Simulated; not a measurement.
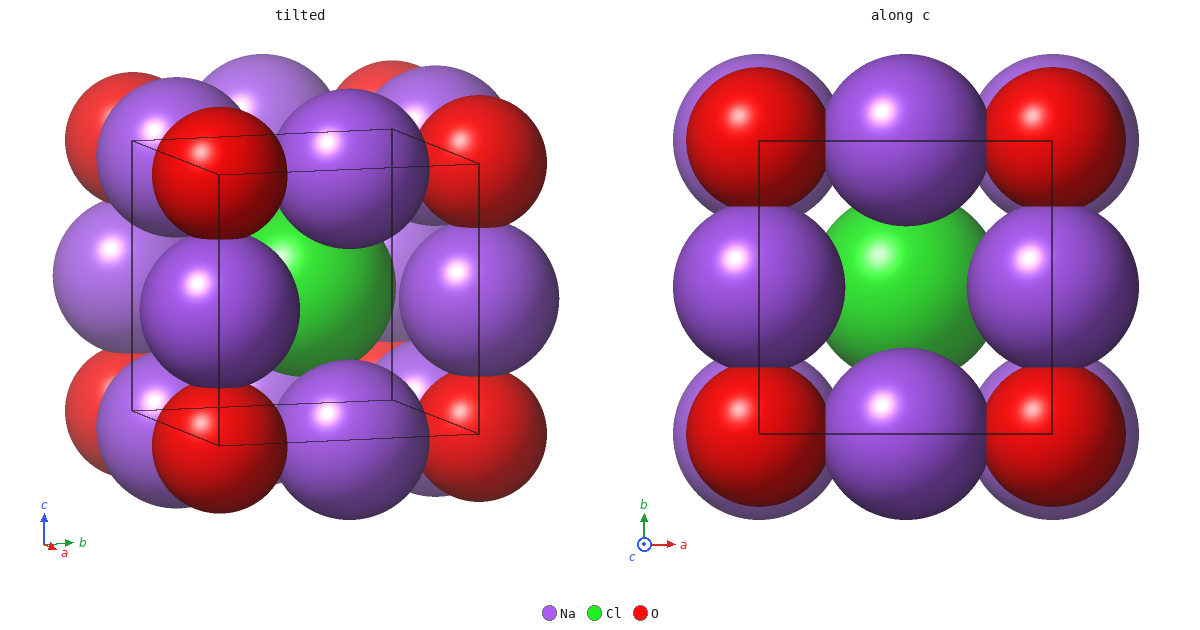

We look at a space-filling model of the crystal slightly off an axis and along the c axis. The wireframe shows the conventional unit cell.

Na3ClO, cubic antiperovskite, space group Pm-3m (No. 221), a = 4.466 Å, b = 4.466 Å, c = 4.466 Å, α = 90.00°, β = 90.00°, γ = 90.00°. The cell started as a structure as deposited in the Crystallography Open Database. Earlier steps of the study may have refined or changed the cell and positions. It was run through an electronic-structure code as a DFT input.

This one geometry was computed with an electronic-structure code (DFT, plane waves, PAW) at six levels of theory: PBE, r2SCAN, HSE06, PBE0, r2SCANh and LDA. It was relaxed beforehand with r2SCAN.

### Which level gives the highest pressure at this volume, and what does that say about its equilibrium volume?

Highest: PBE (1.7 GPa), which points to the largest equilibrium volume. Lowest, with the smallest volume: LDA (-2.1 GPa). Levels within 0.5 GPa of each other can't be told apart.

### How does the band gap change with the level of theory?

LDA: a gap of 2.03 eV, direct; PBE: a gap of 2.19 eV, direct; r2SCAN: a gap of 2.74 eV, direct; r2SCANh: a gap of 3.49 eV, direct; HSE06: a gap of 3.58 eV, direct; PBE0: a gap of 4.30 eV, direct.

### Collect the results in a table.

| level | cutoff (eV) | k-mesh of the run's cell | gap (eV) | pressure (GPa) |
| --- | --- | --- | --- | --- |
| PBE | 420 | 6×6×6 | 2.19 | 1.7 |
| r2SCAN | 500 | 6×6×6 | 2.74 | 0.0 |
| HSE06 | 420 | 4×4×4 | 3.58 | 0.4 |
| PBE0 | 420 | 4×4×4 | 4.30 | 0.4 |
| r2SCANh | 500 | 4×4×4 | 3.49 | -0.3 |
| LDA | 420 | 6×6×6 | 2.03 | -2.1 |

Gaps are taken on the k-mesh or band path of each run.

Timing: 6 timed runs behind this (inputs of 5 atoms) took 2.3 to 27 s of wall time each (median 15 s), on 2 threads of AMD EPYC 7R13 (Zen 3), plus one NVIDIA H100 GPU for 3 of the runs. Among them: LDA single point, 2.3 s on 2 threads; r2SCAN single point, 5.4 s on 2 threads; PBE0 single point, 25 s on one NVIDIA H100 GPU, with 2 threads; HSE06 single point, 27 s on one NVIDIA H100 GPU, with 2 threads. This isn't a like-for-like benchmark. The hosts were shared with other jobs. The program was a development build.
